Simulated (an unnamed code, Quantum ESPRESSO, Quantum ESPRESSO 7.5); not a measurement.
**The work function of K(100), 7 layers, level by level**

Wanted: work functions and the surface dipole of K(100), 7 layers at several levels, with their cost.

Calculated with Quantum ESPRESSO 7.5; plane-wave DFT, PBE, GBRV ultrasoft pseudopotentials (geometry and cross-check by the unnamed code with PAW datasets; geometry under PBE).

The experiments to compare with:

For K (polycrystalline sample, no single face), “Anisotropic work function of elemental crystals” (2019, arxiv:1902.07811) quotes earlier work: work function, loosely compared (polycrystalline sample, no single face) 2.29 eV.

### 1. The starting structure

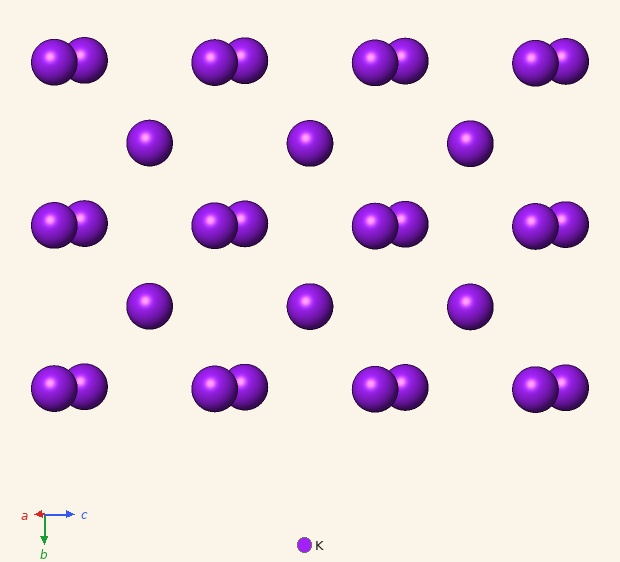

The cell as given, from the side, with the c axis across the page (potassium purple). 1×2×1 cells are drawn. Some periodic images of atoms are drawn too.

The cell holds 7 atoms: 7 K. Its edges and angles: a = 5.230 Å, b = 5.230 Å, c = 31.690 Å, α = 90.0°, β = 90.0°, γ = 90.0°. It derives from K. Vacuum lies along c.

### 2. Relaxation with the unnamed code

The geometry comes first, from a plane-wave PAW code, so that the later runs on this slab share one structure.

File input.yaml:

```yaml
crystal:
  lattice:
    - [5.23, 0.0, 0.0]
    - [0.0, 5.23, 0.0]
    - [0.0, 0.0, 31.69]
  atoms:
    - { symbol: K, position: [0.0, 0.0, 0.2524455664] }
    - { symbol: K, position: [0.5, 0.5, 0.3349637109] }
    - { symbol: K, position: [0.0, 0.0, 0.4174818555] }
    - { symbol: K, position: [0.5, 0.5, 0.5] }
    - { symbol: K, position: [0.0, 0.0, 0.5825181445] }
    - { symbol: K, position: [0.5, 0.5, 0.6650362891] }
    - { symbol: K, position: [0.0, 0.0, 0.7475544336] }
kpoints:
  mp_grid: { grid: [4, 4, 1] }
hamiltonian:
  xc: pbe
scf:
  occupations: { method: fermi_dirac, width: 0.1 }
  convergence: { dr2_threshold: 1.0e-08 }
efield:
  axis: 3
  dipole_correction: true
  ramp_position: 0.97
  ramp_width: 0.04
relax:
  f_tol: 0.01
  constraints: [{ sites: [2, 3, 4] }]
output:
  write_potential: true
  write_density: true
  volumetric_format: npy
```

On the command line:

```sh
dft run input.yaml --threads 4 --pin off --max-ram 8192MiB --backend cpu --events-out ev --progress --plain --runs-dir out
```

Numbers of over 12 decimals in the logs are rounded to 6 here.

Log:

```text
Engine: dft, aarch64-unknown-linux-gnu
Pseudopotentials: kind: paw
Pseudopotential: K, paw, valence charge 9, recommended cutoff 420 eV (normal), K.paw
Functional definition: PBE
  parameter kappa = 0.804
  parameter beta = 0.066725
  exchange = pbe_x(kappa = kappa, mu = beta*pi^2/3)
  correlation = pbe_c(beta = beta)
Crystal: 7 atoms, lattice volume = 866.813 Å³
Basis set: ecut = 420 eV, 17041 PW (Γ), exchange–correlation on 72×72×432 points (8 copies of the dense FFT grid, shifted against one another)
Bands: 39, of which v1, the nominal top of the filled ones, is band 32 counted from 1 (31 counted from 0)
Symmetry: 8 space group operations
k-points: 6 of 16
Non-local potential: K, projectors of the file, l = 0: 3, l = 1: 2, l = 2: 2
PAW form: soft (Blöchl's): semilocal exchange-correlation on the pseudo side does not see the compensation charge
PAW one-centre angular grid: K, 110 points (default); XC on 64 Gauss nodes
Initial density: superposition of atomic densities (neutral atoms: chi_scale 0, normalization atom), corrected by the library's trained network
Initial wavefunctions: pseudopotential atomic-orbital guess
Functional: x = pbe(κ = 0.804, μ = 0.219515), c = pbe(β = 0.066725)
SCF iter   1: F=—  HF=-10764.150393 eV  |F-HF|=—  |Δ(HF+E_count)|=         —  Δρ=4.79e-4  dr2=2.73e-2  ethr=1.77e-3  p=0.000 e·Å  D=9.95e-5 V/Å  ΔV_dip=-0.00 eV  dr2_dipole=4.59e-5  V_vac-E_F(+/−)=2.31/2.31 eV  ⟨swp⟩=13.0  Hψ=1244  notcnv=0
efield: sawtooth ramp at fractional position 0.9700 (set: `efield.ramp_position`, or a place that a band, a saddle search or an elastic batch's reference lends), width 0.0400; the density the first Hamiltonian is built on has a dipole p = 0.000 e·Å; the dipole correction subtracts the counter field D = 9.95e-5 V/Å, which shifts the + side's vacuum level by -0.00 eV against the − side's; the planar-averaged density in the ramp window peaks in size at 2.4e-5 e/Å³
preconditioner: auto → LDOS  [metal: Δε(μ)=0.033 eV  Ē_g=1.775 eV  σ=0.100 eV  W_gap=0.08  n_scr=88 (ndim 8)  ℏωp=3.3 eV  f_vac=0.379  D(μ)=6.79/eV (n_scr^D=12)  β→1.0]
SCF iter   2: F=—  HF=-10764.152594 eV  |F-HF|=—  |Δ(HF+E_count)|=   2.20e-3  Δρ=2.61e-4  dr2=1.85e-3  ethr=4.34e-5  p=0.000 e·Å  D=3.13e-5 V/Å  ΔV_dip=-0.00 eV  dr2_dipole=3.15e-7  V_vac-E_F(+/−)=2.27/2.27 eV  ⟨swp⟩=2.2  Hψ=322  notcnv=0
SCF iter   3: F=—  HF=-10764.152771 eV  |F-HF|=—  |Δ(HF+E_count)|=   1.77e-4  Δρ=2.81e-4  dr2=7.53e-4  ethr=2.94e-6  p=0.000 e·Å  D=1.74e-5 V/Å  ΔV_dip=-0.00 eV  dr2_dipole=4.68e-9  V_vac-E_F(+/−)=2.25/2.25 eV  ⟨swp⟩=2.2  Hψ=397  notcnv=0
SCF iter   4: F=—  HF=-10764.152540 eV  |F-HF|=—  |Δ(HF+E_count)|=   2.31e-4  Δρ=3.44e-5  dr2=4.25e-5  ethr=1.19e-6  p=0.000 e·Å  D=1.54e-5 V/Å  ΔV_dip=-0.00 eV  dr2_dipole=8.07e-8  V_vac-E_F(+/−)=2.25/2.25 eV  ⟨swp⟩=2.0  Hψ=380  notcnv=0
SCF iter   5: F=—  HF=-10764.152493 eV  |F-HF|=—  |Δ(HF+E_count)|=   4.71e-5  Δρ=1.48e-5  dr2=2.53e-6  ethr=6.75e-8  p=0.000 e·Å  D=1.90e-5 V/Å  ΔV_dip=-0.00 eV  dr2_dipole=1.30e-9  V_vac-E_F(+/−)=2.25/2.25 eV  ⟨swp⟩=2.3  Hψ=344  notcnv=0
SCF iter   6: F=—  HF=-10764.152699 eV  |F-HF|=—  |Δ(HF+E_count)|=   2.07e-4  Δρ=4.02e-6  dr2=2.43e-7  ethr=4.02e-9  p=0.000 e·Å  D=1.87e-5 V/Å  ΔV_dip=-0.00 eV  dr2_dipole=7.12e-10  V_vac-E_F(+/−)=2.25/2.25 eV  ⟨swp⟩=2.0  Hψ=407  notcnv=0
SCF iter   7: F=—  HF=-10764.152699 eV  |F-HF|=—  |Δ(HF+E_count)|=   3.49e-8  Δρ=1.05e-6  dr2=5.46e-8  ethr=3.86e-10  p=0.000 e·Å  D=1.85e-5 V/Å  ΔV_dip=-0.00 eV  dr2_dipole=6.14e-13  V_vac-E_F(+/−)=2.25/2.25 eV  ⟨swp⟩=2.3  Hψ=412  notcnv=0
SCF iter   8: F=-10764.152699 eV  HF=-10764.152699 eV  |F-HF|=8.07e-9  |Δ(HF+E_count)|=   7.02e-9  Δρ=7.27e-7  dr2=9.25e-9  ethr=1.59e-11  p=0.000 e·Å  D=1.84e-5 V/Å  ΔV_dip=-0.00 eV  dr2_dipole=2.32e-12  V_vac-E_F(+/−)=2.25/2.25 eV  ⟨swp⟩=8.2  Hψ=1614  notcnv=0
SCF 1 converged in 8 iterations: F = -10764.152699 eV  dr2 = 9.25e-9
  greatest PAW one-centre occupation: 0.988 electrons in one spin orbital (limit 2), on the K atom at site 2 (counted from 0), in its partial waves of l = 0
relax step   1: F+E_penalty+E_count = -10764.15269945 eV  Δ(F+E_penalty+E_count) = +0.000e0 eV  max|allowed force component| = 3.447e-2 eV/Å  Δτ_max = 0.0000 Å  (8 SCF iters, accepted)
Initial density: handed on by an earlier stage of this run
Initial wavefunctions: those handed on with the density
iter 1 solved again at ethr=2.02e-7 eV; its pass at ethr=3.10e-3 eV (dr2=1.28e-4 eV) is discarded
SCF iter   1: F=—  HF=-10764.153200 eV  |F-HF|=—  |Δ(HF+E_count)|=         —  Δρ=1.89e-5  dr2=1.17e-4  ethr=2.02e-7  p=0.000 e·Å  D=1.84e-5 V/Å  ΔV_dip=-0.00 eV  dr2_dipole=2.80e-12  V_vac-E_F(+/−)=2.25/2.25 eV  ⟨swp⟩=2.7  Hψ=678  notcnv=0
efield: sawtooth ramp at fractional position 0.9700 (set: `efield.ramp_position`, or a place that a band, a saddle search or an elastic batch's reference lends), width 0.0400; the density the first Hamiltonian is built on has a dipole p = 0.000 e·Å; the dipole correction subtracts the counter field D = 1.84e-5 V/Å, which shifts the + side's vacuum level by -0.00 eV against the − side's; the planar-averaged density in the ramp window peaks in size at 8.3e-6 e/Å³
preconditioner: auto → LDOS  [metal: Δε(μ)=0.037 eV  Ē_g=1.771 eV  σ=0.100 eV  W_gap=0.09  n_scr=88 (ndim 8)  ℏωp=3.3 eV  f_vac=0.382  D(μ)=6.93/eV (n_scr^D=16)  β→1.0]
SCF iter   2: F=—  HF=-10764.153202 eV  |F-HF|=—  |Δ(HF+E_count)|=   1.65e-6  Δρ=9.77e-6  dr2=4.73e-6  ethr=1.86e-7  p=0.000 e·Å  D=1.84e-5 V/Å  ΔV_dip=-0.00 eV  dr2_dipole=1.13e-12  V_vac-E_F(+/−)=2.25/2.25 eV  ⟨swp⟩=1.2  Hψ=235  notcnv=0
SCF iter   3: F=—  HF=-10764.153358 eV  |F-HF|=—  |Δ(HF+E_count)|=   1.56e-4  Δρ=8.79e-6  dr2=6.71e-7  ethr=7.51e-9  p=0.000 e·Å  D=1.84e-5 V/Å  ΔV_dip=-0.00 eV  dr2_dipole=1.66e-12  V_vac-E_F(+/−)=2.25/2.25 eV  ⟨swp⟩=2.2  Hψ=339  notcnv=0
SCF iter   4: F=—  HF=-10764.153358 eV  |F-HF|=—  |Δ(HF+E_count)|=   1.83e-7  Δρ=2.31e-6  dr2=1.00e-7  ethr=1.07e-9  p=0.000 e·Å  D=1.84e-5 V/Å  ΔV_dip=-0.00 eV  dr2_dipole=7.95e-14  V_vac-E_F(+/−)=2.25/2.25 eV  ⟨swp⟩=2.2  Hψ=424  notcnv=0
SCF iter   5: F=-10764.153358 eV  HF=-10764.153358 eV  |F-HF|=4.01e-9  |Δ(HF+E_count)|=   1.94e-8  Δρ=4.20e-7  dr2=7.80e-9  ethr=1.59e-11  p=0.000 e·Å  D=1.84e-5 V/Å  ΔV_dip=-0.00 eV  dr2_dipole=8.74e-14  V_vac-E_F(+/−)=2.25/2.25 eV  ⟨swp⟩=7.2  Hψ=1457  notcnv=0
SCF 2 converged in 5 iterations: F = -10764.153358 eV  dr2 = 7.80e-9
relax step   2: F+E_penalty+E_count = -10764.15335781 eV  Δ(F+E_penalty+E_count) = -6.584e-4 eV  max|allowed force component| = 3.010e-2 eV/Å  Δτ_max = 0.0110 Å  (5 SCF iters, accepted)
[...]
SCF iter   3: F=—  HF=-10764.155162 eV  |F-HF|=—  |Δ(HF+E_count)|=   2.06e-5  Δρ=1.87e-5  dr2=1.30e-5  ethr=4.86e-7  p=0.000 e·Å  D=1.93e-5 V/Å  ΔV_dip=-0.00 eV  dr2_dipole=1.72e-11  V_vac-E_F(+/−)=2.25/2.25 eV  ⟨swp⟩=1.5  Hψ=237  notcnv=0
SCF iter   4: F=—  HF=-10764.155089 eV  |F-HF|=—  |Δ(HF+E_count)|=   7.26e-5  Δρ=1.95e-5  dr2=4.16e-6  ethr=2.06e-8  p=0.000 e·Å  D=1.93e-5 V/Å  ΔV_dip=-0.00 eV  dr2_dipole=1.17e-11  V_vac-E_F(+/−)=2.25/2.25 eV  ⟨swp⟩=2.8  Hψ=385  notcnv=0
SCF iter   5: F=—  HF=-10764.155304 eV  |F-HF|=—  |Δ(HF+E_count)|=   2.15e-4  Δρ=2.92e-6  dr2=9.17e-7  ethr=6.60e-9  p=0.000 e·Å  D=1.93e-5 V/Å  ΔV_dip=-0.00 eV  dr2_dipole=6.90e-12  V_vac-E_F(+/−)=2.25/2.25 eV  ⟨swp⟩=2.0  Hψ=386  notcnv=0
SCF iter   6: F=—  HF=-10764.155304 eV  |F-HF|=—  |Δ(HF+E_count)|=   3.70e-8  Δρ=1.12e-6  dr2=2.26e-7  ethr=1.46e-9  p=0.000 e·Å  D=1.93e-5 V/Å  ΔV_dip=-0.00 eV  dr2_dipole=4.08e-13  V_vac-E_F(+/−)=2.25/2.25 eV  ⟨swp⟩=1.8  Hψ=248  notcnv=0
SCF iter   7: F=—  HF=-10764.155304 eV  |F-HF|=—  |Δ(HF+E_count)|=   7.06e-9  Δρ=6.46e-7  dr2=2.18e-8  ethr=3.58e-10  p=0.000 e·Å  D=1.93e-5 V/Å  ΔV_dip=-0.00 eV  dr2_dipole=1.37e-13  V_vac-E_F(+/−)=2.25/2.25 eV  ⟨swp⟩=1.3  Hψ=236  notcnv=0
SCF iter   8: F=-10764.155304 eV  HF=-10764.155304 eV  |F-HF|=2.10e-9  |Δ(HF+E_count)|=   2.63e-9  Δρ=1.17e-7  dr2=2.38e-9  ethr=1.59e-11  p=0.000 e·Å  D=1.93e-5 V/Å  ΔV_dip=-0.00 eV  dr2_dipole=9.01e-15  V_vac-E_F(+/−)=2.25/2.25 eV  ⟨swp⟩=9.8  Hψ=1390  notcnv=0
SCF 3 converged in 8 iterations: F = -10764.155304 eV  dr2 = 2.38e-9
relax step   3: F+E_penalty+E_count = -10764.15530392 eV  Δ(F+E_penalty+E_count) = -1.946e-3 eV  max|allowed force component| = 6.263e-3 eV/Å  Δτ_max = 0.0473 Å  (8 SCF iters, accepted)
SCF iter   1: F=—  HF=-10764.155328 eV  |F-HF|=—  |Δ(HF+E_count)|=         —  Δρ=4.43e-5  dr2=5.29e-4  ethr=1.13e-5  p=0.000 e·Å  D=1.93e-5 V/Å  ΔV_dip=-0.00 eV  dr2_dipole=4.51e-12  V_vac-E_F(+/−)=2.25/2.25 eV  ⟨swp⟩=2.7  Hψ=402  notcnv=0
efield: sawtooth ramp at fractional position 0.9700 (set: `efield.ramp_position`, or a place that a band, a saddle search or an elastic batch's reference lends), width 0.0400; the density the first Hamiltonian is built on has a dipole p = 0.000 e·Å; the dipole correction subtracts the counter field D = 1.93e-5 V/Å, which shifts the + side's vacuum level by -0.00 eV against the − side's; the planar-averaged density in the ramp window peaks in size at 8.7e-6 e/Å³
preconditioner: auto → LDOS  [metal: Δε(μ)=0.036 eV  Ē_g=1.773 eV  σ=0.100 eV  W_gap=0.09  n_scr=88 (ndim 8)  ℏωp=3.3 eV  f_vac=0.381  D(μ)=6.84/eV (n_scr^D=12)  β→1.0]
SCF iter   2: F=—  HF=-10764.155311 eV  |F-HF|=—  |Δ(HF+E_count)|=   1.69e-5  Δρ=2.53e-5  dr2=2.27e-5  ethr=8.40e-7  p=0.000 e·Å  D=1.89e-5 V/Å  ΔV_dip=-0.00 eV  dr2_dipole=3.61e-12  V_vac-E_F(+/−)=2.24/2.25 eV  ⟨swp⟩=1.0  Hψ=282  notcnv=0
SCF iter   3: F=—  HF=-10764.155226 eV  |F-HF|=—  |Δ(HF+E_count)|=   8.46e-5  Δρ=1.69e-5  dr2=3.32e-6  ethr=3.61e-8  p=0.000 e·Å  D=1.90e-5 V/Å  ΔV_dip=-0.00 eV  dr2_dipole=3.36e-12  V_vac-E_F(+/−)=2.24/2.25 eV  ⟨swp⟩=2.3  Hψ=404  notcnv=0
SCF iter   4: F=—  HF=-10764.155437 eV  |F-HF|=—  |Δ(HF+E_count)|=   2.11e-4  Δρ=8.87e-6  dr2=1.20e-6  ethr=5.26e-9  p=0.000 e·Å  D=1.89e-5 V/Å  ΔV_dip=-0.00 eV  dr2_dipole=2.08e-12  V_vac-E_F(+/−)=2.25/2.25 eV  ⟨swp⟩=2.2  Hψ=384  notcnv=0
SCF iter   5: F=—  HF=-10764.155437 eV  |F-HF|=—  |Δ(HF+E_count)|=   1.18e-7  Δρ=1.32e-6  dr2=7.45e-8  ethr=1.91e-9  p=0.000 e·Å  D=1.90e-5 V/Å  ΔV_dip=-0.00 eV  dr2_dipole=6.85e-13  V_vac-E_F(+/−)=2.25/2.25 eV  ⟨swp⟩=2.0  Hψ=392  notcnv=0
SCF iter   6: F=-10764.155437 eV  HF=-10764.155437 eV  |F-HF|=7.36e-9  |Δ(HF+E_count)|=   1.40e-8  Δρ=7.03e-7  dr2=9.59e-9  ethr=1.59e-11  p=0.000 e·Å  D=1.90e-5 V/Å  ΔV_dip=-0.00 eV  dr2_dipole=6.17e-13  V_vac-E_F(+/−)=2.25/2.25 eV  ⟨swp⟩=9.0  Hψ=1478  notcnv=0
SCF 4 converged in 6 iterations: F = -10764.155437 eV  dr2 = 9.59e-9
  greatest PAW one-centre occupation: 0.988 electrons in one spin orbital (limit 2), on the K atom at site 4 (counted from 0), in its partial waves of l = 0
relax step   4: F+E_penalty+E_count = -10764.15543716 eV  Δ(F+E_penalty+E_count) = -1.332e-4 eV  max|allowed force component| = 1.081e-3 eV/Å  Δτ_max = 0.0191 Å  (6 SCF iters, accepted)
NSCF: frozen V_eff on 6 k-points
the band table was solved once a step of the walk had ended and its energy, with any forces and stress, was formed, with the checks that follow a solve (1124 applications of the Hamiltonian). They found nothing against the state; the energy, forces and stress were not computed again (output.eigenvalues in the input reference)
WARN: The output density's exchange-correlation potential varies sharply where the density is thin. Do not read a vacuum level from v_tot or v_xc, or from such a field of the output density. On a cell that repeats whose density bears no net charge and no dipole along the vacuum's axis use v_es (v_loc + v_h of the components); under efield.dipole_correction with no amplitude use v_es + v_field, which holds any externa [...]
SCF converged after 6 iterations
Free energy (F): -10764.155437 eV
Harris-Foulkes:  -10764.155437 eV  (|F-HF|=7.36e-9)
Internal energy: -10763.939068 eV  (E = F + TS)
E sigma→0 (E₀):  -10764.047252 eV
Entropy (-TS):   -0.216369 eV (-30.910 meV/atom)
Fermi energy:    0.150287 eV
Dipole field:    D = 0.000018 V/Å  (p = 0.000088 e·Å, saw-weighted, corrected)
Work function:   Φ+ = 2.2463 eV   Φ− = 2.2470 eV
Levels:          The Fermi level and band energies are counted from a zero that moves with the ramp; work functions are not
--- Per-component energies (eV) ---
  E_band       = -1102.235270
  E_kinetic    = 1765.274638
  E_local      = -18030.982159  (includes V_loc(G=0)·N_el)
  E_nonlocal   = 90.577756
  E_hartree    = 8207.972730
  E_xc         = -935.938306
  E_vxc        = -1140.790619  (∫ρ·V_xc dr)
  E_paw        = -5472.929031  (= ΣΔE_a)
  E_vpaw       = -202.267691  (= ΣTr[D̂ρ^β])
  E_aug_tail   = -0.000023  (compensation charges beyond the density's cutoff)
  E_efield     = 0.000000  (sawtooth field / dipole correction)
  E_vefield    = -0.000369  (∫n·V_field dr)
  E_ewald      = 3612.085329
  E_smearing   = -0.216369  (= −TS)
  E_closure    = 0.000000  (closes the sum)
  Σ components = -10764.155437   (vs F -10764.155437, Δ=0.00e0)
--- Forces (eV/Å), atoms counted from 1 ---
  atom   1  K      0.00000000    -0.00000000     0.00108125
  atom   2  K      0.00000000    -0.00000000     0.00031494
  atom   3  K      0.00000000    -0.00000000     0.00171182
  atom   4  K     -0.00000000     0.00000000    -0.00000037
  atom   5  K     -0.00000000     0.00000000    -0.00171153
  atom   6  K     -0.00000000     0.00000000    -0.00031492
  atom   7  K     -0.00000000     0.00000000    -0.00108126
  max |Σ_I F_I| component: 6.29e-8 eV/Å
--- Band table (eV; the first three rows and the last of 6) ---
  k-point 0: bands = [... 28 lower, -1.8939, -1.6221, -1.1785, -0.5988, 0.0467, 0.6913, 1.2852, 1.8331, ... 3 higher]
  k-point 1: bands = [... 28 lower, -1.5038, -1.2409, -0.8121, -0.2488, 0.3775, 0.9936, 1.0850, 1.3069, ... 3 higher]
  k-point 2: bands = [... 28 lower, -0.4173, -0.4080, -0.1903, -0.1575, 0.1866, 0.2330, 0.6142, 0.8560, ... 3 higher]
  k-point 5: bands = [... 28 lower, 0.7338, 0.7682, 0.9604, 0.9604, 0.9852, 1.0739, 1.1073, 1.1073, ... 3 higher]
--- Relaxed structure (4 steps of the walk, 4 accepted, 0 SCFs on fresh bases) ---
  F+E_penalty+E_count = -10764.15543716 eV   max|allowed force component| = 1.081e-3 eV/Å
  atoms:
    - { symbol: K, position: [0, 0, 0.252364] }
    - { symbol: K, position: [0.500000, 0.500000, 0.337408] }
    - { symbol: K, position: [0.0, 0.0, 0.417482] }
    - { symbol: K, position: [0.500000, 0.500000, 0.5] }
    - { symbol: K, position: [0.0, 0.0, 0.5825181445] }
    - { symbol: K, position: [0.500000, 0.500000, 0.662592] }
    - { symbol: K, position: [0, 0, 0.747636] }
```

Elapsed: 12 s, on 4 threads of Arm Neoverse V2, shared host; peak memory 0.99 GiB.

Step by step:

```csv
step,energy less that of the first step (eV),largest force component (eV/Å)
1,0.0000,0.0345
2,-0.0007,0.0301
3,-0.0026,0.0063
4,-0.0027,0.0011
```

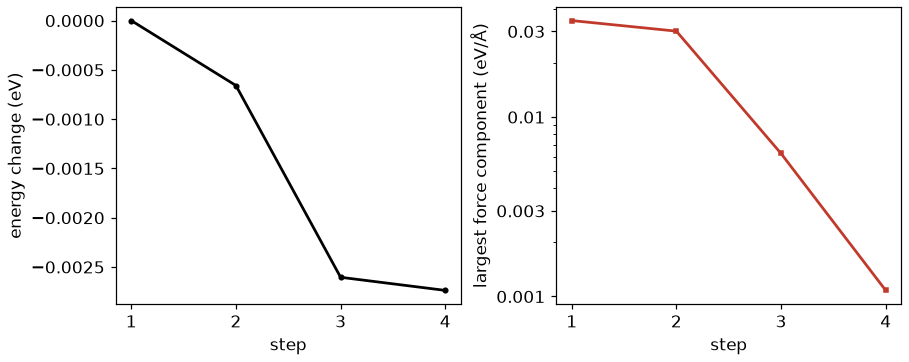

Energy and largest force along the relaxation.

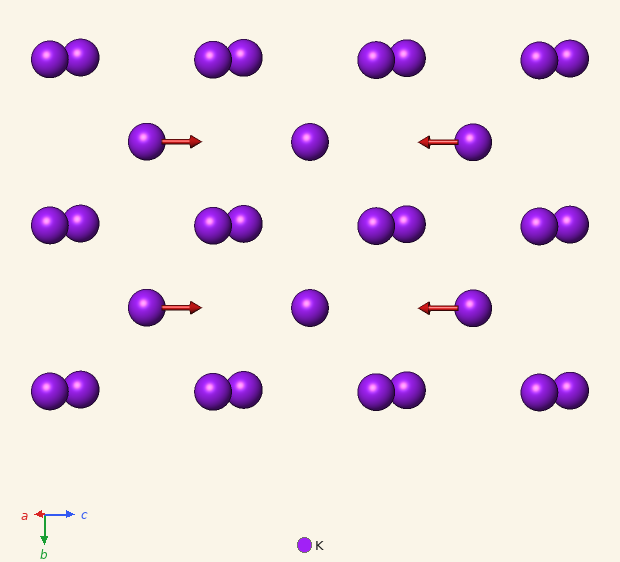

Displacements in the relaxation, exaggerated; the longest in the cell stands for 0.08 Å. 1×2×1 cells are drawn. Some periodic images of atoms are drawn too.

The atoms that moved most (Å):

```csv
atom,dx,dy,dz,length
K6,0.000,0.000,-0.077,0.077
K2,0.000,0.000,0.077,0.077
```

 Held were the atoms numbered 3, 4 and 5; the forces quoted are those on the free ones.

Numbers from this step:

- free energy: -10764.1554 eV
- energy at zero smearing: -10764.0473 eV
- smearing term TS: 0.2164 eV
- Fermi energy: 0.1503 eV
- symmetry operations: 8
- work function of the upper face: 2.246 eV
- work function of the lower face: 2.247 eV
- dipole along the normal: 8.84e-5 e·Å

(Part 1 of 6 ends here.)

[Logs are printed without paths, hosts, clocks, repeated set-up lines and the standing remarks that a program may print on its own settings, such as how far it seeks lower states.]

[Hosts, paths, dates, database ids (printed as entryN), source tags and the programs' standing remarks are cut or masked in the printed files.]

[Maps of the electrostatic potential energy from the unnamed code leave out the sawtooth potential of an applied field or a dipole correction, so their vacuum need not be flat; planar profiles and work functions include it.]
